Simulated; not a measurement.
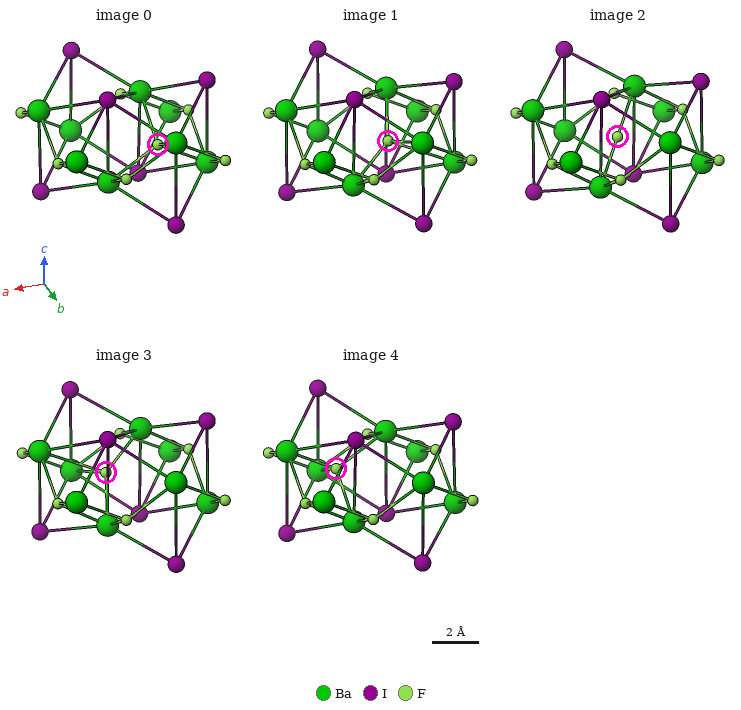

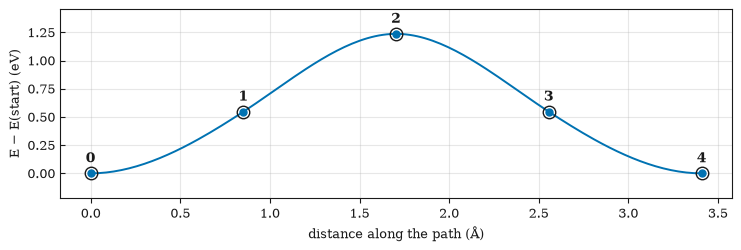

A search for the minimum-energy path of a defect cell of composition Ba$_{8}$I$_{8}$F$_{7}$ with an F vacancy (23 atoms in the cell) by the nudged elastic band. Images are numbered from 0 (start) to 4 (end). The picture is a ball-and-stick view of the atoms within 5.3 Å of the middle of the path, seen from a free direction. The moving atom is ringed, with any periodic copies. Bonds to atoms that aren't drawn are left out.

Level of theory: DFT, PAW plane waves, PBE. Settings: plane-wave cutoff 420 eV; k-point mesh 2 × 2 × 2; Fermi-Dirac smearing 0.05 eV; 3 movable images; climbing image; force threshold 0.1 eV/Å; iteration limit 40.

Describe the mechanism and the energy profile.

Answer. The barrier is about 1.24 eV in both directions, with image 2 at the top; the ends have the same energy. It is a vacancy jump: a nearby atom moves into the empty site and leaves its own site empty. An F atom travels furthest, 3.31 Å from end to end, along [1 −1 0], on a straight line. At the highest image its nearest neighbour (Ba) is 2.41 Å away, against 2.68 Å at the start, and the surrounding atoms stand up to 0.24 Å off the mean of their end positions. The band converged in 4 iterations. The largest component of the band force went from 1.8 to 0.041 eV/Å. The climbing image converged on the top of the path. Its curvatures weren't checked. The force threshold of 0.1 eV/Å is loose, so the barrier is approximate.

Limits of the set-up: the cell has an odd number of electrons but was run without spin polarisation; the k-point mesh is coarse for a cell with partly filled bands; the periodic images lie only 7.9 Å apart, so the values are limited by the cell's size.

Time and hardware: the run behind this (23 atoms in its input) took 8.6 min (wall time) on 4 threads of Arm Neoverse V2, with a peak memory of 4.1 GiB. Launch command: `dft run input.yaml --threads 4 --pin off --max-ram 8192MiB --backend cpu --events-out ev --progress --plain --runs-dir out`. The host was shared, and the program was a development build.
